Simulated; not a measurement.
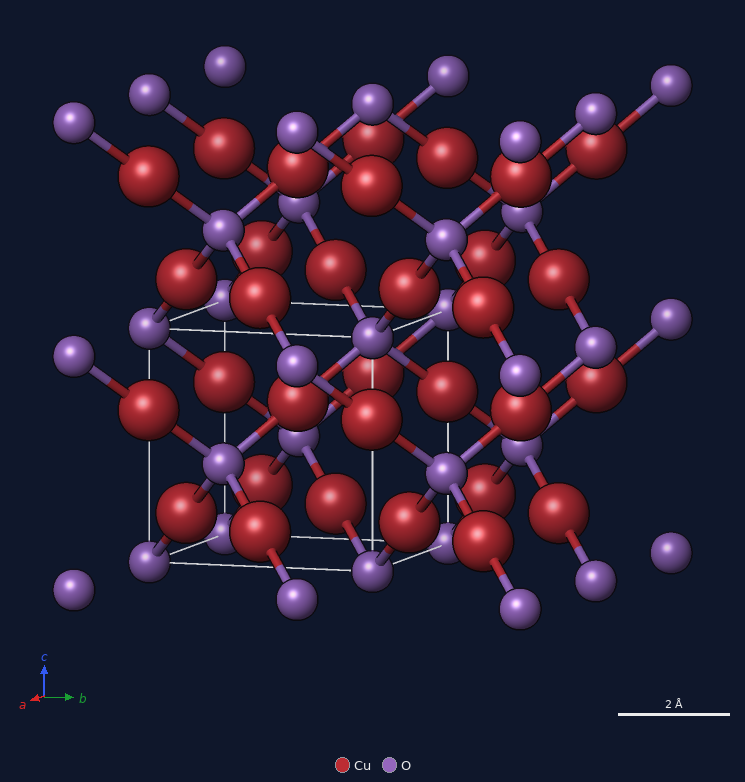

*The structure (ball-and-stick view of the cell of the calculation, repeated 2 × 2 × 2, seen slightly off an axis).*

Near neighbours in the crystal (not all of them lie inside the picture): Cu has 2 O at 1.84 Å; O has 4 Cu at 1.84 Å.

# Cu$_{2}$O: Wannier-function calculation

Cu$_{2}$O (6 atoms in the cell), computed with maximally localised Wannier functions of PBE bands, plane waves, PAW, no spin polarisation.

The structure derives from an entry of the Crystallography Open Database. The geometry comes from this level: r2SCAN. It belongs to a series of runs on one base structure; here: metal d.

**The program's output**
```
scf.n_extra_bands = 6 over 44 filled bands (N_el = 88.0): the run solves 50 bands
Engine: dft, aarch64-unknown-linux-gnu
Pseudopotentials: kind: paw
Pseudopotential: Cu, paw, valence charge 19, recommended cutoff 420 eV (normal), Cu.paw
Pseudopotential: O, paw, valence charge 6, recommended cutoff 420 eV (normal), O.paw
Functional definition: PBE
  parameter kappa = 0.804
  parameter beta = 0.06672455060314922
  exchange = pbe_x(kappa = kappa, mu = beta*pi^2/3)
  correlation = pbe_c(beta = beta)
Crystal: 6 atoms, lattice volume = 76.553 Å³
Basis set: ecut = 420 eV, 1503 PW (Γ)
Bands: 50, of which v1, the nominal top of the filled ones, is band 44 counted from 1 (43 counted from 0)
Symmetry: 48 space group operations
Space group: Pn-3m (ITA 224), of the structure as read, at distance tolerance 4.2e-5 Å
k-points: 20 of 216
Non-local potential: Cu, projectors of the file, l = 0: 3, l = 1: 2, l = 2: 3, l = 3: 1
Non-local potential: O, projectors of the file, l = 0: 2, l = 1: 2, l = 2: 1
PAW form: soft (Blöchl's): semilocal exchange-correlation on the pseudo side does not see the compensation charge
PAW one-centre angular grid: Cu, 590 points (default); XC on 64 Gauss nodes
PAW one-centre angular grid: O, 110 points (default); XC on 64 Gauss nodes
Initial density: superposition of atomic densities (neutral atoms: chi_scale 0, normalization atom), corrected by the library's trained network
Initial wavefunctions: pseudopotential atomic-orbital guess
Functional: x = pbe(κ = 0.804, μ = 0.2195149727645171), c = pbe(β = 0.06672455060314922)
SCF iter   1: F=—  HF=-27632.951419 eV  |F-HF|=—  |Δ(HF+E_count)|=         —  Δρ=1.52e-3  dr2=9.94e-4  ethr=1.77e-3  ⟨swp⟩=4.8  Hψ=3335  notcnv=0  defer=71
preconditioner: auto → Resta (q_TF=auto, 2.792 Å⁻¹)  ε∞=15.3  [insulator: Δε(μ)=0.558 eV  Ē_g=8.394 eV  n_scr=26 (ndim 8)  ℏωp=31.8 eV  f_vac=0.020  ε∞_Penn≈15.3]
SCF iter   2: F=—  HF=-27632.951807 eV  |F-HF|=—  |Δ(HF+E_count)|=   3.87e-4  Δρ=6.51e-4  dr2=2.30e-4  ethr=1.13e-6  ⟨swp⟩=2.9  Hψ=2060  notcnv=0  defer=75
SCF iter   3: F=—  HF=-27632.952030 eV  |F-HF|=—  |Δ(HF+E_count)|=   2.23e-4  Δρ=8.28e-4  dr2=3.15e-4  ethr=2.61e-7  ⟨swp⟩=2.3  Hψ=1836  notcnv=0  defer=75
SCF iter   4: F=—  HF=-27632.952012 eV  |F-HF|=—  |Δ(HF+E_count)|=   1.81e-5  Δρ=1.77e-4  dr2=1.81e-5  ethr=2.61e-7  ⟨swp⟩=2.0  Hψ=1398  notcnv=0  defer=59
SCF iter   5: F=—  HF=-27632.952018 eV  |F-HF|=—  |Δ(HF+E_count)|=   6.10e-6  Δρ=9.33e-5  dr2=5.79e-6  ethr=2.06e-8  ⟨swp⟩=2.0  Hψ=1524  notcnv=0  defer=36
SCF iter   6: F=—  HF=-27632.952018 eV  |F-HF|=—  |Δ(HF+E_count)|=   3.41e-7  Δρ=5.46e-5  dr2=1.39e-6  ethr=6.58e-9  ⟨swp⟩=2.0  Hψ=1524  notcnv=0  defer=36
SCF iter   7: F=—  HF=-27632.952017 eV  |F-HF|=—  |Δ(HF+E_count)|=   3.17e-7  Δρ=1.82e-5  dr2=1.24e-7  ethr=1.58e-9  ⟨swp⟩=2.0  Hψ=1524  notcnv=0  defer=36
SCF iter   8: F=-27632.952017 eV  HF=-27632.952017 eV  |F-HF|=8.79e-9  |Δ(HF+E_count)|=   6.41e-8  Δρ=8.58e-6  dr2=2.96e-8  ethr=1.14e-10  ⟨swp⟩=7.6  Hψ=2841  notcnv=0
SCF 1 converged in 8 iterations: F = -27632.952017 eV  dr2 = 2.96e-8
  greatest PAW one-centre occupation: 1.000 electrons in one spin orbital (limit 2), on the Cu atom at site 3 (counted from 0), in its partial waves of l = 0
```

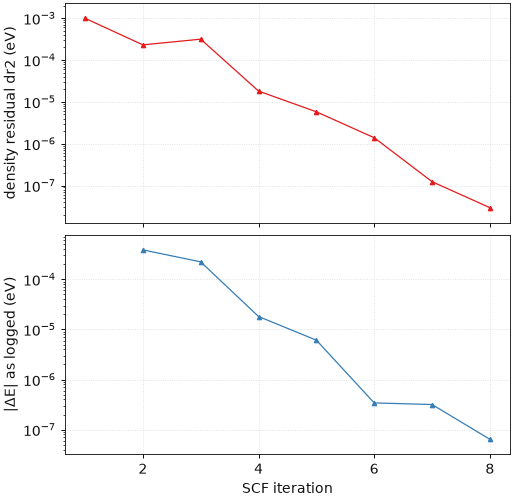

*Convergence of the self-consistent field: density residual dr2 and size of the energy change against the SCF iteration.*

The residual falls almost steadily, with no more than small rises.

```
NSCF: frozen V_eff on 62 k-points
NSCF: frozen V_eff on 13 k-points
the Wannier pass solved 13 of the 64 points of its mesh, and has the states at the others by symmetry: states obtained by the crystal's operations at points that were solved too leave a residual of 3.61e-13 eV (read by the count's bands and the next), within 4.17e-6 eV
NSCF: frozen V_eff on 13 k-points
the Wannier pass solved 13 of the 64 points of its mesh, and has the states at the others by symmetry: states obtained by the crystal's operations at points that were solved too leave a residual of 7.88e-13 eV (read by the count's bands and the next), within 4.17e-6 eV
SCF converged after 8 iterations
Free energy (F): -27632.952017 eV
Harris-Foulkes:  -27632.952017 eV  (|F-HF|=8.79e-9)
Internal energy: -27632.952017 eV  (E = F + TS)
E sigma→0 (E₀):  -27632.952017 eV
Fermi energy:    11.171492 eV
--- Per-component energies (eV) ---
  E_band       = -1818.724610
  E_kinetic    = 1545.601609
  E_local      = -19670.887970  (includes V_loc(G=0)·N_el)
  E_nonlocal   = 1675.513661
  E_hartree    = 8587.117655
  E_xc         = -499.106918
  E_vxc        = -641.637505  (∫ρ·V_xc dr)
  E_paw        = -6980.778004  (= ΣΔE_a)
  E_vpaw       = -1901.578297  (= ΣTr[D̂ρ^β])
  E_aug_tail   = 0.005983  (compensation charges beyond the density's cutoff)
  E_ewald      = -12290.418034
  E_smearing   = -0.000000  (= −TS)
  E_closure    = 0.000000  (closes the sum)
  Σ components = -27632.952017   (vs F -27632.952017, Δ=0.00e0)
--- Band table (eV; the first three rows and the last of 20) ---
  k-point 0: bands = ["-100.9280", "-100.9265", "-100.9265", "-100.9265", "-58.4899", "-58.4749", "-58.4749", "-58.4749", "-58.2474", "-58.2474", "-58.2394", "-58.2394", "-58.2394", "-58.2358", "-58.2358", "-58.2358", "-9.1199", "-8.3494", "3.7914", "3.7914", "3.7914", "6.2086", "6.2654", "6.2654", "6.2654", "8.0997", "8.0997", "8.2305", "8.2305", "8.2305", "9.1291", "9.1291", "9.2447", "9.2447", "9.2447", "9.3870", "9.3870", "9.3870", "9.5936", "9.5936", "9.5936", "11.1715", "11.1715", "11.1715", "11.7277", "12.3498", "12.3498", "19.1425", "19.1425", "19.1425"]
  k-point 1: bands = ["-100.9279", "-100.9266", "-100.9265", "-100.9265", "-58.4889", "-58.4759", "-58.4749", "-58.4749", "-58.2469", "-58.2466", "-58.2399", "-58.2392", "-58.2392", "-58.2366", "-58.2360", "-58.2360", "-9.0677", "-8.4001", "3.8624", "3.8954", "3.8954", "5.6605", "6.0017", "6.0017", "6.6744", "8.1493", "8.2315", "8.2619", "8.4264", "8.4264", "9.1161", "9.1490", "9.1845", "9.2818", "9.2818", "9.2912", "9.4451", "9.4451", "9.4552", "9.5687", "9.5687", "10.2853", "11.1021", "11.1021", "11.9680", "12.7940", "13.2924", "18.6651", "19.0095", "19.0095"]
  k-point 2: bands = ["-100.9276", "-100.9269", "-100.9265", "-100.9265", "-58.4861", "-58.4786", "-58.4749", "-58.4749", "-58.2454", "-58.2446", "-58.2414", "-58.2388", "-58.2388", "-58.2388", "-58.2365", "-58.2365", "-8.9254", "-8.5395", "4.0841", "4.1754", "4.1754", "5.0215", "5.4812", "5.4812", "7.1313", "8.1328", "8.3016", "8.5422", "8.7532", "8.7532", "8.9242", "9.0002", "9.0858", "9.2038", "9.2317", "9.2317", "9.3604", "9.4025", "9.4929", "9.4929", "9.7446", "9.7446", "10.9163", "10.9163", "12.6210", "13.8867", "13.9205", "17.1736", "18.7450", "18.7450"]
  k-point 19: bands = ["-100.9270", "-100.9268", "-100.9268", "-100.9268", "-58.4904", "-58.4748", "-58.4748", "-58.4748", "-58.2466", "-58.2466", "-58.2466", "-58.2363", "-58.2363", "-58.2361", "-58.2361", "-58.2361", "-8.9355", "-8.4293", "3.8911", "3.8911", "3.8911", "5.3699", "5.3699", "5.3699", "7.8836", "7.8836", "7.8836", "8.6077", "8.6077", "8.8480", "8.8480", "8.8480", "9.1986", "9.1986", "9.1986", "9.3995", "9.3995", "9.3995", "9.5390", "9.5390", "10.1767", "10.5946", "10.5946", "10.5946", "13.5795", "13.5795", "13.5795", "16.0790", "16.0790", "16.0790"]
Wannier search: line search 1 of at most 3000: gauge-dependent spread (as the search counts it) 0.4266896 Å², largest recent change 1.1e-1 Å² and fall left 1.2e-4 Å² against conv_tol 1.0e-8 Å², 0 stops escaped
```

**File v_z.tsv**
```
# z_ang	v_es[eV]	v_tot[eV]
# format = dft-planar-average/11
# xc	pbe
# density_cutoff_ev	1680
# datasets	Cu=:simpson_from_first_knot:soft	O=:simpson_from_first_knot:soft
# lattice	4.246080470	0.000000000	0.000000000
# lattice	0.000000000	4.246080470	0.000000000
# lattice	0.000000000	0.000000000	4.246080470
# sites	6
# site	29	1.061520117	1.061520117	1.061520117
# site	29	1.061520117	3.184560352	3.184560352
# site	29	3.184560352	3.184560352	1.061520117
# site	29	3.184560352	1.061520117	3.184560352
# site	8	0.000000000	0.000000000	0.000000000
# site	8	2.123040235	2.123040235	2.123040235
0.000000	8.881160e0	-1.120661e0
0.141536	8.771443e0	-1.297375e0
0.283072	8.177950e0	-2.068178e0
0.424608	6.894628e0	-3.569762e0
0.566144	5.297951e0	-5.399586e0
0.707680	3.714298e0	-7.241264e0
0.849216	2.329876e0	-8.887655e0
0.990752	1.603746e0	-9.788006e0
1.132288	1.603746e0	-9.788006e0
1.273824	2.329876e0	-8.887655e0
1.415360	3.714298e0	-7.241264e0
1.556896	5.297951e0	-5.399586e0
1.698432	6.894628e0	-3.569762e0
1.839968	8.177950e0	-2.068178e0
1.981504	8.771443e0	-1.297375e0
2.123040	8.881160e0	-1.120661e0
2.264576	8.771443e0	-1.297375e0
2.406112	8.177950e0	-2.068178e0
2.547648	6.894628e0	-3.569762e0
2.689184	5.297951e0	-5.399586e0
2.830720	3.714298e0	-7.241264e0
2.972256	2.329876e0	-8.887655e0
3.113792	1.603746e0	-9.788006e0
3.255328	1.603746e0	-9.788006e0
3.396864	2.329876e0	-8.887655e0
3.538400	3.714298e0	-7.241264e0
3.679936	5.297951e0	-5.399586e0
3.821472	6.894628e0	-3.569762e0
3.963008	8.177950e0	-2.068178e0
4.104544	8.771443e0	-1.297375e0
```

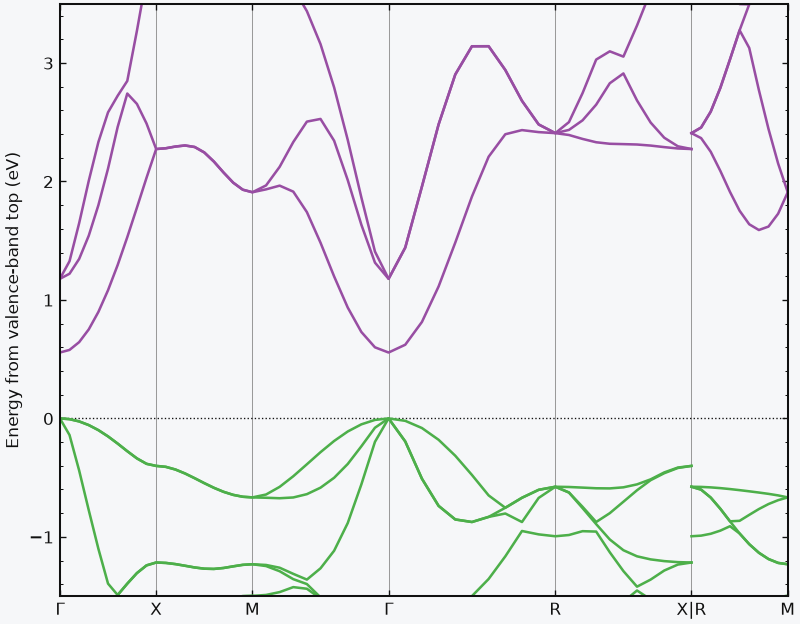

*Band structure along Γ–X–M–Γ–R–X|R–M, with energies from the valence-band top.*

There is a gap of 0.56 eV on this path, direct, at Γ.

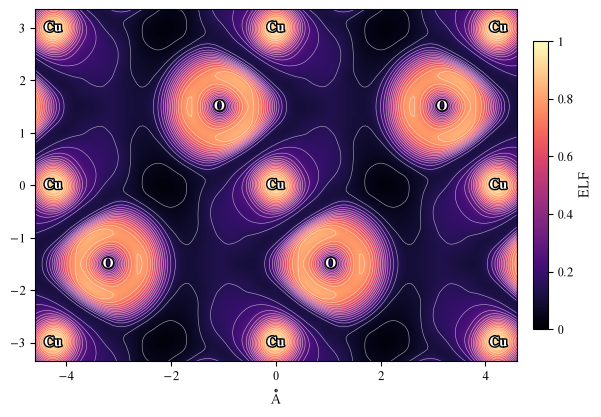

*ELF on the (101) plane of the conventional cell.*

Atoms in the plane: Cu and O. Cu–O (1.84 Å): the ELF is about 0.25 at the midpoint. The strong features right at Cu lie inside the PAW spheres (semicore, d or f shells) and say nothing about bonding. In a PAW calculation such maps are meaningful between the atoms, not at the nuclei.

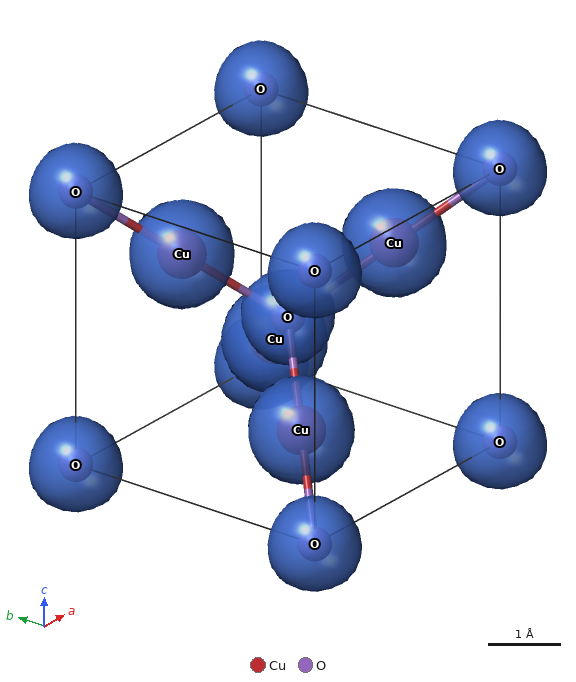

*Isosurface of the valence pseudo-density at 1.5 e/Å³ (blue), seen at an oblique angle. Sticks mark near contacts. The outline is the cell set on symmetry axes.*

At this value the density breaks into separate islands; it holds about 80 % of the electrons treated as valence (semicore included). It is pinched off along the Cu–O (1.84 Å) contacts. On the grid the lowest density along these lines, outside the cores, is 0.84 e/Å³ (Cu–O, 1.84 Å).

The run was set up as follows.

**Input**
```yaml
crystal:
  lattice:
    - [4.2460804697, 0.0, 0.0]
    - [0.0, 4.2460804697, 0.0]
    - [0.0, 0.0, 4.2460804697]
  atoms:
    - { symbol: Cu, position: [0.25, 0.25, 0.25] }
    - { symbol: Cu, position: [0.25, 0.75, 0.75] }
    - { symbol: Cu, position: [0.75, 0.75, 0.25] }
    - { symbol: Cu, position: [0.75, 0.25, 0.75] }
    - { symbol: O, position: [0.0, 0.0, 0.0] }
    - { symbol: O, position: [0.5, 0.5, 0.5] }
kpoints:
  mp_grid: { grid: [6, 6, 6] }
  band_path:
    path:
      - [[0.0, 0.0, 0.0], [-1.111398605403e-51, 0.5, 2.989561589204e-69], [0.5, 0.5, -2.645873393672e-35], [0.0, 0.0, 0.0], [0.5, 0.5, 0.5], [-1.111398605403e-51, 0.5, 2.989561589204e-69]]
      - [[0.5, 0.5, 0.5], [0.5, 0.5, -2.645873393672e-35]]
    npoints: 10
hamiltonian:
  xc: pbe
scf:
  occupations: { method: fixed }
  n_extra_bands: 6
output:
  forces: false
  stress: false
  eigenvalues: true
  wannier:
    kmesh: [4, 4, 4]
    projections: [{ species: Cu, l: d, shell: 3 }]
    minimise: true
    write_hr: true
    conv_tol: 1.0e-08
    max_iter: 3000
  write_density: true
  write_potential: true
  elf: true
  volumetric_format: npy
```

**File wannier.win**
```
! dft wannier90 interface
! projections by site (counted from 0) and shell: 0 3D, 1 3D, 2 3D, 3 3D
! states of the run's bands (counted from 1): combinations of 19-45
! their least projectability: 0.6289
num_bands = 20
num_wann  = 20
num_iter  = 2000
conv_tol = 1e-8
conv_window = 5
guiding_centres = true
write_hr = true

begin unit_cell_cart
Ang
             4.2460804697                      0.0                      0.0
                      0.0             4.2460804697                      0.0
                      0.0                      0.0             4.2460804697
end unit_cell_cart

begin atoms_frac
Cu                      0.25                     0.25                     0.25
Cu                      0.25                     0.75                     0.75
Cu                      0.75                     0.75                     0.25
Cu                      0.75                     0.25                     0.75
O                        0.0                      0.0                      0.0
O                        0.5                      0.5                      0.5
end atoms_frac

mp_grid = 4 4 4
```

Command:
```bash
dft run input.yaml --threads 4 --pin off --max-ram 5529MiB --backend cpu --events-out ev --progress --plain --runs-dir out
```

**Results in brief**

| quantity | value |
| --- | --- |
| outcome | converged |
| space group (tolerance 0.01 Å) | Pn-3m (224) |
| electrons treated | 88 |
| free energy | −27632.9520 eV |
| total spread of the Wannier functions | 14.918 Å² |
| Fermi energy | 11.171 eV |
| gap on the k-point mesh | 0.56 eV |
| hardware | 4 threads of Arm Neoverse V1, 24 GiB of memory available, shared host |
| wall time | 7.5 s (CPU time 27 s) |
| peak memory | 0.45 GiB |
